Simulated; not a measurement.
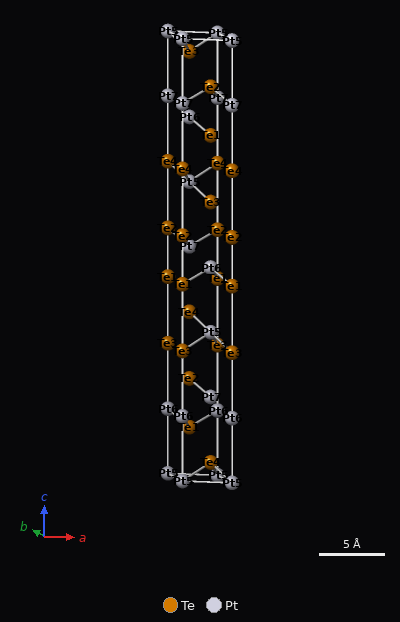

**Figure 1.** The structure as given in the input (ball-and-stick view of the cell 3 times as large as that of the calculation, set on its symmetry axes, seen slightly off an axis; atoms are numbered from 1 in the order of the input).

**Band-structure calculation, with input and output: Pt3Te4**

The run: band-structure calculation of Pt3Te4 (7 atoms in the cell). Method and program: DFT LDA, scalar-relativistic, plane waves, PAW, no spin polarisation.

The structure derives from an entry of the Crystallography Open Database. Figures and captions count atoms from 1; the log counts them from 0 in places.

The input:
```yaml
crystal:
  lattice:
    - [1.9846525431, 1.14583968, 11.6315807475]
    - [-1.9846525431, 1.14583968, 11.6315807475]
    - [0.0, -2.2916793599, 11.6315807476]
  atoms:
    - { symbol: Te, position: [0.4449649689, 0.4449649689, 0.4449649689] }
    - { symbol: Te, position: [0.5550350311, 0.5550350311, 0.5550350311] }
    - { symbol: Te, position: [0.2942930674, 0.2942930674, 0.2942930674] }
    - { symbol: Te, position: [0.7057069326, 0.7057069326, 0.7057069326] }
    - { symbol: Pt, position: [0.0, 0.0, 0.0] }
    - { symbol: Pt, position: [0.1462774822, 0.1462774822, 0.1462774822] }
    - { symbol: Pt, position: [0.8537225178, 0.8537225178, 0.8537225178] }
basis:
  ecutwfc: 420
kpoints:
  mp_grid: { grid: [12, 12, 12] }
  band_path:
    path:
      - [[0.0, 0.0, 0.0], [0.5, 0.5, 0.5], [0.82686371, 0.17313629, 0.5]]
      - [[0.5, -0.17313629, 0.17313629], [0.5, 0.0, 0.0], [0.0, 0.0, 0.0], [0.33656814, -0.33656814, 0.0]]
      - [[0.66343186, 0.0, 0.33656814], [0.5, 0.0, 0.5], [0.0, 0.0, 0.0]]
    npoints: 14
hamiltonian:
  xc: lda
scf:
  occupations: { method: gaussian, width: 0.1 }
  n_extra_bands: 17
output:
  forces: true
  stress: true
  eigenvalues: true
  populations: true
  dos: { projected: true, de: 0.02, nscf_kmesh: { grid: [18, 18, 18] } }
  bader: true
```

Hardware: 2 threads of Intel Xeon (Sapphire Rapids), 32 GiB of memory available, shared host.

Launch command:
```bash
dft run input.yaml --threads 2 --pin off --max-ram 5120MiB --backend cpu --events-out ev --progress --plain --runs-dir out
```

Output:
```
basis.fft_grid_basis auto: the FFT boxes are laid along the combinations [[1, 0, -1], [0, 1, -1], [0, 0, 1]] of the cell's own vectors, 3.969, 3.969 and 11.855 Å long. The dense box has 27×27×80 points. Along the cell's own vectors, as sized, it would have 80×80×80, 8.78 times as many. Of the 12 symmetry operations that the crystal satisfies within crystal.symmetry.tolerance (time reversal apart; of a slab, those that keep its plane) the dense box along the cell's own vectors carries 12, and the one as laid loses 8 of those. basis.fft_grid_basis: typed keeps the cell's own vectors: state it where this run's energies or levels are differenced outside the engine with another run's, or held beside a run that keeps those vectors.
scf.n_extra_bands = 17 over 59 filled bands (N_el = 118.0): the run solves 76 bands
Engine: dft, x86_64-unknown-linux-gnu
Pseudopotentials: kind: paw
Pseudopotential: Te, paw, valence charge 16, recommended cutoff 420 eV (normal), Te.paw
Pseudopotential: Pt, paw, valence charge 18, recommended cutoff 420 eV (normal), Pt.paw
Functional definition: SPW92
  exchange = slater_x
  correlation = pw_c
Crystal: 7 atoms, lattice volume = 158.708 Å³
Basis set: ecut = 420 eV, 3117 PW (Γ), FFT grids on a1−a3, a2−a3, a3
Bands: 76, of which v1, the nominal top of the filled ones, is band 59 counted from 1 (58 counted from 0)
Symmetry: 12 space group operations
Space group: R-3m (ITA 166), of the structure as read, at distance tolerance 5.4e-5 Å
k-points: 189 of 1728
Non-local potential: Te, projectors of the file, l = 0: 2, l = 1: 2, l = 2: 2, l = 3: 2
Non-local potential: Pt, projectors of the file, l = 0: 3, l = 1: 2, l = 2: 2, l = 3: 1
PAW form: soft (Blöchl's): semilocal exchange-correlation on the pseudo side does not see the compensation charge
PAW frozen core: Te, regenerated for the run's functional, and the local potential with it (the file was generated under x = pbe(κ = 0.804, μ = 0.2195149727645171), c = pbe(β = 0.06672455060314922))
PAW frozen core: Pt, regenerated for the run's functional, and the local potential with it (the file was generated under x = pbe(κ = 0.804, μ = 0.2195149727645171), c = pbe(β = 0.06672455060314922))
PAW one-centre angular grid: Te, 590 points (default); XC on 64 Gauss nodes
PAW one-centre angular grid: Pt, 590 points (default); XC on 64 Gauss nodes
Initial density: superposition of atomic densities (neutral atoms: chi_scale 0, normalization atom), corrected by the library's trained network
Initial wavefunctions: pseudopotential atomic-orbital guess
Functional: x = slater, c = lda
SCF iter   1: F=—  HF=-64046.512760 eV  |F-HF|=—  |Δ(HF+E_count)|=         —  Δρ=6.53e-3  dr2=1.01e-1  ethr=1.77e-3  ⟨swp⟩=5.8  Hψ=55227  notcnv=0  defer=865
preconditioner: auto → LDOS  [metal: Δε(μ)=0.007 eV  Ē_g=10.316 eV  σ=0.100 eV  W_gap=0.04  n_scr=50 (ndim 8)  ℏωp=21.7 eV  f_vac=0.013  D(μ)=2.00/eV (n_scr^D=4)  β→1.0]
SCF iter   2: F=—  HF=-64046.507638 eV  |F-HF|=—  |Δ(HF+E_count)|=   5.12e-3  Δρ=3.98e-3  dr2=4.73e-2  ethr=8.56e-5  ⟨swp⟩=2.0  Hψ=26730  notcnv=0  defer=1942
SCF iter   3: F=—  HF=-64046.494676 eV  |F-HF|=—  |Δ(HF+E_count)|=   1.30e-2  Δρ=1.29e-3  dr2=4.12e-3  ethr=4.01e-5  ⟨swp⟩=2.0  Hψ=22334  notcnv=0  defer=1942
SCF iter   4: F=—  HF=-64046.493376 eV  |F-HF|=—  |Δ(HF+E_count)|=   1.30e-3  Δρ=1.78e-4  dr2=4.93e-5  ethr=3.50e-6  ⟨swp⟩=2.0  Hψ=21195  notcnv=0  defer=1942
SCF iter   5: F=—  HF=-64046.493379 eV  |F-HF|=—  |Δ(HF+E_count)|=   3.16e-6  Δρ=6.56e-5  dr2=9.97e-6  ethr=4.18e-8  ⟨swp⟩=2.0  Hψ=21582  notcnv=0  defer=1773
SCF iter   6: F=—  HF=-64046.493377 eV  |F-HF|=—  |Δ(HF+E_count)|=   1.64e-6  Δρ=1.15e-5  dr2=2.11e-7  ethr=8.45e-9  ⟨swp⟩=2.0  Hψ=17209  notcnv=0  defer=1771
SCF iter   7: F=-64046.493377 eV  HF=-64046.493377 eV  |F-HF|=4.10e-9  |Δ(HF+E_count)|=   1.15e-8  Δρ=3.25e-6  dr2=1.48e-8  ethr=8.47e-11  ⟨swp⟩=11.4  Hψ=72875  notcnv=0
SCF 1 converged in 7 iterations: F = -64046.493377 eV  dr2 = 1.48e-8
  greatest PAW one-centre occupation: 1.000 electrons in one spin orbital (limit 2), on the Pt atom at site 4 (counted from 0), in its partial waves of l = 0
```

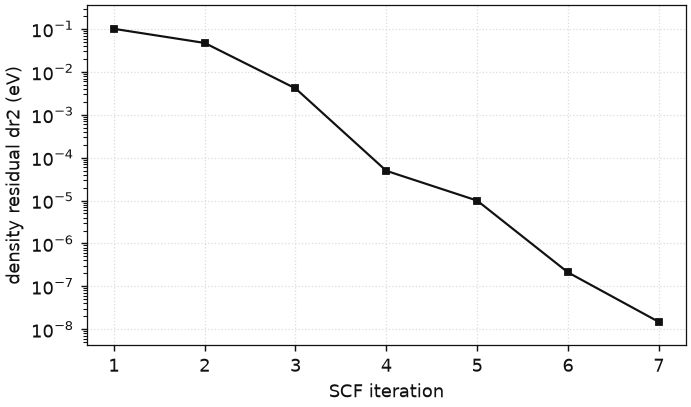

**Figure 2.** Convergence of the self-consistent field: density residual dr2 against the SCF iteration. The residual falls at every step.

```
NSCF: frozen V_eff on 101 k-points
NSCF: frozen V_eff on 580 k-points
SCF converged after 7 iterations
Free energy (F): -64046.493377 eV
Harris-Foulkes:  -64046.493377 eV  (|F-HF|=4.10e-9)
Internal energy: -64046.483426 eV  (E = F + TS)
E sigma→0 (E₀):  -64046.488402 eV
Entropy (-TS):   -0.009951 eV (-1.422 meV/atom)
Fermi energy:    14.471338 eV
--- Per-component energies (eV) ---
  E_band       = -1592.290612
  E_kinetic    = 2653.075183
  E_local      = -11378.995781  (includes V_loc(G=0)·N_el)
  E_nonlocal   = -599.049108
  E_hartree    = 5743.471973
  E_xc         = -1282.010350
  E_vxc        = -1334.835834  (∫ρ·V_xc dr)
  E_paw        = -45575.671853  (= ΣΔE_a)
  E_vpaw       = -2419.427950  (= ΣTr[D̂ρ^β])
  E_aug_tail   = -0.000273  (compensation charges beyond the density's cutoff)
  E_ewald      = -13611.409471
  E_core_change = 4.106253  (= ΣΔE_core)
  E_smearing   = -0.009951  (= −TS)
  E_closure    = -0.000000  (closes the sum)
  Σ components = -64046.493377   (vs F -64046.493377, Δ=0.00e0)
--- Forces (eV/Å), atoms counted from 1 ---
  atom   1  Te     0.00000000    -0.00000000    -0.00030556
  atom   2  Te     0.00000000     0.00000000     0.00030556
  atom   3  Te     0.00000000    -0.00000000    -0.00047495
  atom   4  Te     0.00000000     0.00000000     0.00047495
  atom   5  Pt     0.00000000     0.00000000     0.00000000
  atom   6  Pt     0.00000000     0.00000000     0.00146646
  atom   7  Pt     0.00000000    -0.00000000    -0.00146646
  max |Σ_I F_I| component: 4.34e-19 eV/Å
--- Stress (GPa, compression-positive) ---
       -0.005574       0.000000       0.000000
        0.000000      -0.005574       0.000000
        0.000000       0.000000       0.006443
  P = ⅓ Tr σ = -0.0016 GPa (-0.016 kbar)
--- Band table (eV; the first three rows and the last of 189) ---
  k-point 0: bands = ["-84.7087", "-84.1148", "-84.0902", "-38.8702", "-38.8702", "-38.7922", "-38.3777", "-38.3777", "-38.2290", "-38.2290", "-38.1837", "-38.0794", "-22.8087", "-22.8087", "-22.8069", "-22.8069", "-22.7939", "-22.7939", "-22.7922", "-22.7922", "-22.7897", "-22.7897", "-22.7879", "-22.7879", "-22.7798", "-22.7798", "-22.7791", "-22.7791", "-22.7787", "-22.7787", "-22.7774", "-22.7741", "0.5313", "1.5284", "1.6032", "3.3271", "7.5166", "8.8013", "8.8013", "8.8603", "8.8603", "9.4613", "9.4613", "9.4658", "9.8308", "10.7364", "10.7364", "11.3444", "11.3444", "12.4184", "12.5318", "12.5318", "12.6298", "12.7547", "13.8672", "13.8672", "15.0944", "15.0944", "15.7663", "16.5441", "16.5441", "16.7546", "16.7546", "16.7916", "17.8569", "19.3539", "19.4470", "20.1841", "20.4311", "20.4311", "20.9811", "20.9811", "22.5250", "22.5250", "22.6633", "23.0271"]
  k-point 1: bands = ["-84.7087", "-84.1144", "-84.0906", "-38.8705", "-38.8703", "-38.7922", "-38.3789", "-38.3776", "-38.2388", "-38.2279", "-38.1743", "-38.0794", "-22.8085", "-22.8084", "-22.8070", "-22.8067", "-22.7940", "-22.7938", "-22.7925", "-22.7919", "-22.7903", "-22.7894", "-22.7877", "-22.7870", "-22.7801", "-22.7800", "-22.7797", "-22.7792", "-22.7785", "-22.7781", "-22.7771", "-22.7738", "0.6093", "1.5760", "1.6720", "3.3173", "7.5974", "8.7237", "8.8250", "8.8547", "8.8831", "9.3363", "9.5603", "9.5941", "9.8297", "10.6599", "10.6930", "11.2151", "11.2420", "12.1861", "12.4407", "12.5340", "12.7981", "12.8023", "13.7719", "13.7729", "14.4742", "15.1425", "15.4855", "16.0052", "16.2055", "16.7219", "17.0936", "17.0952", "18.3519", "19.3413", "19.7029", "19.8243", "20.3424", "20.6651", "21.2415", "21.3759", "21.6495", "22.0762", "22.7721", "23.2487"]
  k-point 2: bands = ["-84.7087", "-84.1133", "-84.0917", "-38.8713", "-38.8705", "-38.7922", "-38.3822", "-38.3774", "-38.2574", "-38.2250", "-38.1568", "-38.0798", "-22.8081", "-22.8079", "-22.8073", "-22.8064", "-22.7945", "-22.7936", "-22.7932", "-22.7912", "-22.7909", "-22.7887", "-22.7873", "-22.7855", "-22.7812", "-22.7803", "-22.7801", "-22.7790", "-22.7784", "-22.7772", "-22.7764", "-22.7732", "0.8363", "1.7223", "1.8570", "3.2884", "7.8068", "8.5330", "8.7976", "8.8807", "8.9727", "9.1977", "9.6904", "9.8328", "9.9411", "10.3538", "10.5989", "11.0005", "11.0539", "11.6303", "12.2912", "12.4733", "12.7150", "12.9814", "13.5174", "13.5634", "13.7388", "14.6189", "15.0215", "15.6283", "15.8322", "16.3865", "17.0925", "17.4857", "18.4409", "19.4157", "19.9182", "20.3465", "20.4539", "20.5970", "21.1648", "21.5188", "22.0321", "22.4096", "22.8352", "23.1307"]
  k-point 188: bands = ["-84.7087", "-84.1148", "-84.0902", "-38.8702", "-38.8702", "-38.7922", "-38.3777", "-38.3777", "-38.2290", "-38.2290", "-38.1837", "-38.0794", "-22.8088", "-22.8088", "-22.8068", "-22.8068", "-22.7940", "-22.7940", "-22.7921", "-22.7921", "-22.7897", "-22.7897", "-22.7880", "-22.7878", "-22.7797", "-22.7797", "-22.7795", "-22.7795", "-22.7784", "-22.7784", "-22.7774", "-22.7741", "0.6199", "1.0648", "2.2047", "3.0288", "8.2630", "8.4329", "8.8280", "8.8280", "8.8305", "8.8305", "9.4658", "9.4658", "10.0502", "10.7346", "10.7346", "11.3477", "11.3477", "12.0982", "12.5229", "12.5229", "12.7017", "13.8069", "13.8446", "13.8446", "14.6061", "15.3278", "15.3278", "15.9471", "15.9471", "17.2184", "17.2184", "17.5119", "17.8468", "18.7128", "20.1958", "20.2127", "20.2150", "20.2150", "21.0698", "21.0698", "22.0771", "22.2665", "22.3811", "22.3811"]
--- Löwdin populations: 7 sites ---
  site symbol       q [e]
     0     Te     15.9069
     1     Te     15.9069
     2     Te     15.9551
     3     Te     15.9551
     4     Pt     17.7884
     5     Pt     17.9011
     6     Pt     17.9011
  spilling = 0.005807 (of n_electrons = 118.000000)
--- Bader charges: 7 sites ---
  site symbol  charge [e]  shift [e]
     0     Te      0.4014     0.0013
     1     Te      0.4014     0.0013
     2     Te      0.2838     0.0005
     3     Te      0.2838     0.0005
     4     Pt     -0.5432     0.0009
     5     Pt     -0.4135     0.0013
     6     Pt     -0.4136     0.0013
  estimated error of the sums over rays = 4.0e-4 e
```

File bader_charges.tsv:
```
# site	symbol	x_ang	y_ang	z_ang	partial_charge_e	electrons	volume_ang3	relative_density_drop	shared_charge_e	partial_wave_shift_e
# quadrature_error_electrons = 4.0e-4
0	Te	0.0000	0.0000	15.5269	0.40136	51.59864	24.12	-	0.40136	0.00129
1	Te	0.0000	0.0000	19.3678	0.40137	51.59863	24.12	-	0.40137	0.00129
2	Te	0.0000	0.0000	10.2693	0.28379	51.71621	25.36	-	0.28379	0.00046
3	Te	0.0000	0.0000	24.6255	0.28376	51.71624	25.36	-	0.28376	0.00046
4	Pt	0.0000	0.0000	0.0000	-0.54316	78.54316	20.75	-	-0.54316	0.00092
5	Pt	0.0000	0.0000	5.1043	-0.41355	78.41355	19.51	-	-0.41355	0.00129
6	Pt	0.0000	0.0000	29.7904	-0.41357	78.41357	19.51	-	-0.41357	0.00129
```

File populations.tsv:
```
# site	symbol	l	j	q
# orbitals = lowdin
# n_electrons = 118.000000
# spilling = 0.005807
0	Te	0_5S	-	1.871004
0	Te	1_5P	-	4.037329
0	Te	2_4D	-	9.998614
1	Te	0_5S	-	1.871004
1	Te	1_5P	-	4.037329
1	Te	2_4D	-	9.998614
2	Te	0_5S	-	1.882408
2	Te	1_5P	-	4.073893
2	Te	2_4D	-	9.998784
3	Te	0_5S	-	1.882408
3	Te	1_5P	-	4.073893
3	Te	2_4D	-	9.998784
4	Pt	0_5S	-	1.980762
4	Pt	0_6S	-	0.855836
4	Pt	1_5P	-	5.997762
4	Pt	2_5D	-	8.954016
5	Pt	0_5S	-	1.981967
5	Pt	0_6S	-	0.906695
5	Pt	1_5P	-	5.995230
5	Pt	2_5D	-	9.017246
6	Pt	0_5S	-	1.981967
6	Pt	0_6S	-	0.906695
6	Pt	1_5P	-	5.995230
6	Pt	2_5D	-	9.017246
```

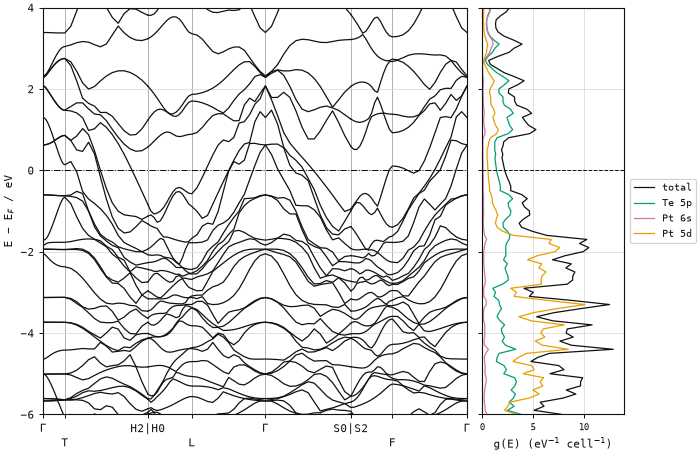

**Figure 3.** Band structure along Γ–T–H2|H0–L–Γ–S0|S2–F–Γ and density of states (projected on Löwdin-orthogonalised atomic shells), with energies from the Fermi level. Bands cross the Fermi level: a metal at this level of theory.

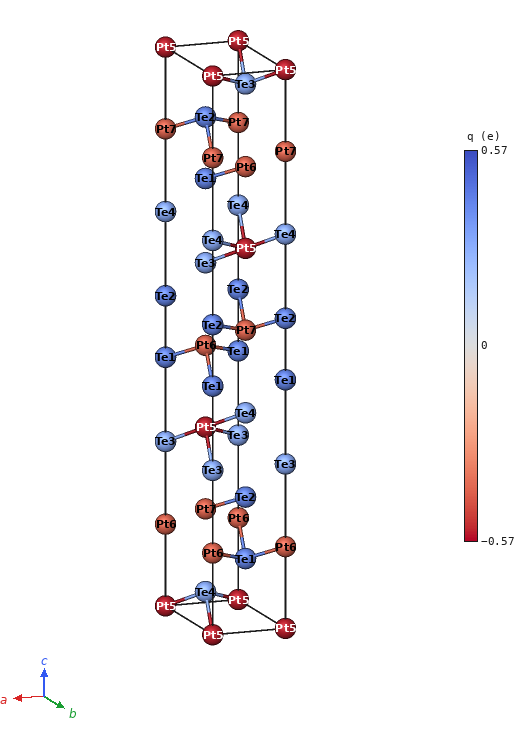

**Figure 4.** Bader charges, as the colour of each atom (ball-and-stick view of the cell 3 times as large as that of the calculation, set on its symmetry axes, seen at an oblique angle; atoms are numbered from 1 in the order of the input). By element: Te +0.28 to +0.40 and Pt −0.54 to −0.41 e.

Summary:

| quantity | value |
| --- | --- |
| outcome | converged |
| space group (tolerance 0.01 Å) | R-3m (166) |
| electrons treated | 118 |
| free energy | −64046.4934 eV |
| Fermi energy | 14.471 eV |
| gap on the k-point mesh | none (metallic) |
| pressure | 0.00 GPa |
| largest force (length of the vector) | 0.001 eV/Å |
| wall time | 3 min (CPU time 5.9 min) |
| peak memory | 3.5 GiB |

Spin–orbit coupling is left out, which matters for Pt.
